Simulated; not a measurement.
**Energy of TiSe₂ along a strain of the cell**

System: TiSe₂ (P-3m1, 3 atoms in the cell).
Method: DFT, PBEsol, all-electron LAPW, scalar-relativistic, no spin polarisation.

The 6 runs differ only in the geometry, by a strain of the cell at fixed fractional positions. Against run 4, the strain is εzz = η. The structure derives from an entry of the Crystallography Open Database.

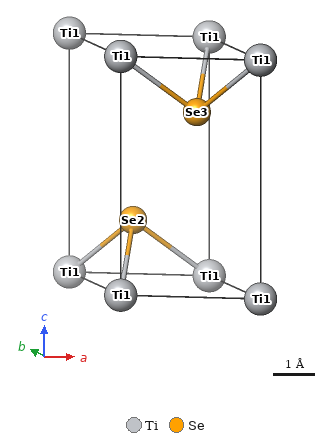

Figure 1. The structure of run 4 (ball-and-stick view of the cell of the calculation, seen slightly off an axis; atoms are numbered from 1 in the order of the input).

### Input of run 4
```yaml
crystal:
  lattice:
    - [3.5360018066, 0.0, 0.0]
    - [-1.7680009033, 3.0622673924, 0.0]
    - [0.0, 0.0, 6.06404]
  atoms:
    - { symbol: Ti, position: [0.0, 0.0, 0.0] }
    - { symbol: Se, position: [0.3333333333, 0.6666666667, 0.2552] }
    - { symbol: Se, position: [0.6666666667, 0.3333333333, 0.7448] }
kpoints:
  mp_grid: { grid: [12, 12, 6] }
  band_path:
    path:
      - [0.0, 0.0, 0.0]
      - [0.5, 0.0, 0.0]
      - [0.3333333333, 0.3333333333, 0.0]
      - [0.0, 0.0, 0.0]
      - [0.0, 0.0, 0.5]
      - [0.5, 0.0, 0.5]
      - [0.3333333333, 0.3333333333, 0.5]
      - [0.0, 0.0, 0.5]
      - [0.5, 0.0, 0.5]
    npoints: 5
scf:
  occupations: { method: fermi_dirac, width: 0.03 }
hamiltonian:
  xc: pbesol
  pseudopotentials: { kind: all_electron, lapw: { basis_error: 0.001 } }
output:
  forces: true
  stress: true
  eigenvalues: true
```

Command:
```bash
dft run input.yaml --threads 1 --pin off --max-ram 6144MiB --backend cpu --events-out ev --progress --plain --runs-dir out
```

Run 3 differs from it as follows:
```diff
-    - [0.0, 0.0, 6.06404]
+    - [0.0, 0.0, 5.94396]
```

### Results, with one run withheld

```csv
run,strain parameter η (%),"free energy per atom, from the lowest run given (meV)",pressure (GPa)
1,−3.9604,2.70,0.30
2,−2.9703,0.00,−0.60
3,−1.9802,?,?
4,0.0000,3.02,−3.06
5,0.9901,7.40,−3.79
6,1.9802,13.28,−4.49
```

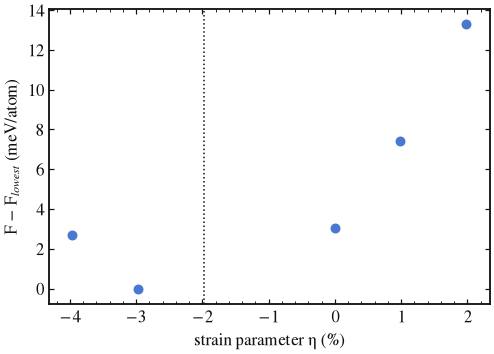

Figure 2. Free energy per atom of the runs given; the dotted line marks run 3.

Estimate the energy of run 3 from the others.

A cubic polynomial in the coordinate, fitted to the 5 runs given, misses them by under 0.01 meV per atom. With x = η + 0.7921, it reads F = 0.68101 + 2.2822 x + 0.86536 x² − 0.017721 x³ (meV per atom). At run 3 it gives −0.78 meV per atom, and the run itself gives −0.79. The fit has its minimum at η = −2.0613 %.

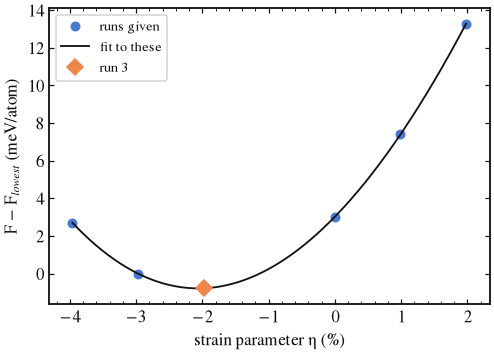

Figure 3. The fit and the withheld run.

### Output, shortened to warnings, some set-up lines, iterations and results (run 3)
```
Basis set: ecut = 271.8877140884401 eV, 651 PW (Γ), exchange–correlation at level 2
Symmetry: 12 space group operations
k-points: 100 of 864
Initial density: superposition of atomic densities (chi_scale 0.1, normalization cell, long waves kept (reshape's long-wave potential 0.09 eV rms))
[...]
SCF iter   1: F=—  HF=-155373.040015 eV  |F-HF|=—  |Δ(HF+E_count)|=         —  Δρ=3.25e-2  dr2=9.24e-1  ethr=1.54e-3  ⟨swp⟩=2.0  Hψ=23501  notcnv=0
SCF iter   2: F=—  HF=-155373.214676 eV  |F-HF|=—  |Δ(HF+E_count)|=   1.75e-1  Δρ=3.42e-2  dr2=1.13e0  ethr=1.54e-3  ⟨swp⟩=3.1  Hψ=12688  notcnv=0  defer=1
SCF iter   3: F=—  HF=-155372.621561 eV  |F-HF|=—  |Δ(HF+E_count)|=   5.93e-1  Δρ=6.25e-3  dr2=6.34e-2  ethr=1.06e-4  ⟨swp⟩=2.0  Hψ=19389  notcnv=0
SCF iter   4: F=—  HF=-155372.614987 eV  |F-HF|=—  |Δ(HF+E_count)|=         —  Δρ=2.03e-3  dr2=1.08e-2  ethr=1.06e-4  ⟨swp⟩=2.3  Hψ=11530  notcnv=0
SCF iter   5: F=—  HF=-155372.612112 eV  |F-HF|=—  |Δ(HF+E_count)|=   2.87e-3  Δρ=2.85e-4  dr2=7.98e-5  ethr=1.80e-5  ⟨swp⟩=2.2  Hψ=11057  notcnv=0
SCF iter   6: F=—  HF=-155372.612118 eV  |F-HF|=—  |Δ(HF+E_count)|=   5.38e-6  Δρ=4.00e-5  dr2=5.26e-7  ethr=1.33e-7  ⟨swp⟩=2.9  Hψ=11091  notcnv=0
SCF iter   7: F=—  HF=-155372.612118 eV  |F-HF|=—  |Δ(HF+E_count)|=   2.69e-7  Δρ=9.41e-6  dr2=3.16e-8  ethr=8.77e-10  ⟨swp⟩=3.0  Hψ=11320  notcnv=0
SCF iter   8: F=-155372.612118 eV  HF=-155372.612118 eV  |F-HF|=1.75e-9  |Δ(HF+E_count)|=   5.58e-8  Δρ=2.67e-6  dr2=1.75e-9  ethr=5.26e-11  ⟨swp⟩=3.0  Hψ=11449  notcnv=0
SCF 1 converged in 8 iterations: F = -155372.612118 eV  dr2 = 1.75e-9
NSCF: frozen V_eff on 41 k-points
SCF converged after 8 iterations
Free energy (F): -155372.612118 eV
Harris-Foulkes:  -155372.612118 eV  (|F-HF|=1.75e-9)
Internal energy: -155372.610179 eV  (E = F + TS)
E sigma→0 (E₀):  -155372.611148 eV
Entropy (-TS):   -0.001939 eV (-0.646 meV/atom)
Fermi energy:    10.242739 eV
--- Per-component energies (eV) ---
  E_band       = -3324.188838
  E_kinetic    = 158710.692025
  E_xc         = -5822.106792
  E_electrostatic = -308261.195412  (all electrons and nuclei)
  E_smearing   = -0.001939  (= −TS)
  E_closure    = 0.000000  (closes the sum)
  E_atoms      = -155354.288798  (free atoms, spherical and without spin; not in F)
  Σ components = -155372.612118   (vs F -155372.612118, Δ=0.00e0)
  Basis errors (estimates in eV, not in F): energy 3.8e-4 per atom: plane waves 3.5e-4 (2.0e-4 summed), levels above the bands 1.5e-86, relativity 2.5e-8, radial functions 2.9e-5, core shells 9.1e-7; eigenvalues (radial functions only) 1.3e-6; not estimated: angular momenta, meshes, grids; target …
--- Forces (eV/Å), atoms counted from 1 ---
  atom   1  Ti    -0.00000000     0.00000000     0.00000000
  atom   2  Se     0.00000000    -0.00000000     0.04510602
  atom   3  Se     0.00000000     0.00000000    -0.04510602
  max |Σ_I F_I| component: 2.31e-18 eV/Å
--- Stress (GPa, compression-positive) ---
       -2.144975      -0.000000       0.000000
       -0.000000      -2.144975      -0.000000
        0.000000      -0.000000      -0.101621
  P = ⅓ Tr σ = -1.4639 GPa (-14.639 kbar)
```

Time and hardware: 6 timed runs behind this (inputs of 3 atoms) took 53 to 71 s of wall time each (median 58 s), on one thread of Arm Neoverse V2. The hosts were shared, and the program was a development build.
